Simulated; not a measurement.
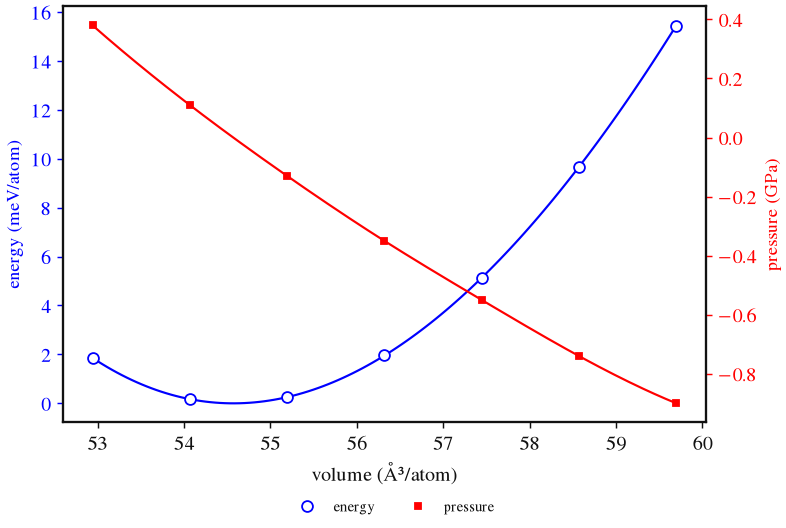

The figure shows the energy and pressure against volume for Sr, space group Fm-3m (No. 225).

Structure:
```
CELL_PARAMETERS angstrom
0.00000 3.04235 3.04235
3.04235 0.00000 3.04235
3.04235 3.04235 0.00000
ATOMIC_POSITIONS crystal
Sr 0.00000 0.00000 0.00000
```

Computed with an electronic-structure code: plane-wave DFT, no spin polarisation; energies at scaled volumes of the given cell, shape and fractions fixed, counted from the fit's minimum, third-order Birch-Murnaghan fit. Level: PBE.

```tsv
setting	value
k mesh	8×8×8
occupations	Fermi–Dirac
smearing width	0.05 eV
potentials	SPMS NC
wave cutoff	353.7 eV
density cutoff	1415 eV
```

**How stiff is the solid, and where is its volume at rest?**

A third-order Birch–Murnaghan fit gives V0 = 54.57 Å³/atom, B0 = 11.7 GPa and B′ = 3.3.

**What does the pressure do across the range?**

It falls from 0.38 GPa at volume 52.94 Å³/atom to −0.90 GPa at 59.70 Å³/atom, and changes sign near 54.6 Å³/atom.

The computed values:

```
volume (Å³/atom)  energy (meV/atom)  pressure (GPa)
           52.94               1.86            0.38
           54.07               0.16            0.11
           55.19               0.26           -0.13
           56.32               1.97           -0.35
           57.45               5.13           -0.55
           58.57               9.67           -0.74
           59.70              15.45           -0.90
```

The PBE equation of state behind this needed 2.8 s on 2 threads of Arm Neoverse V2. The host was shared with other jobs. The program was a development build.
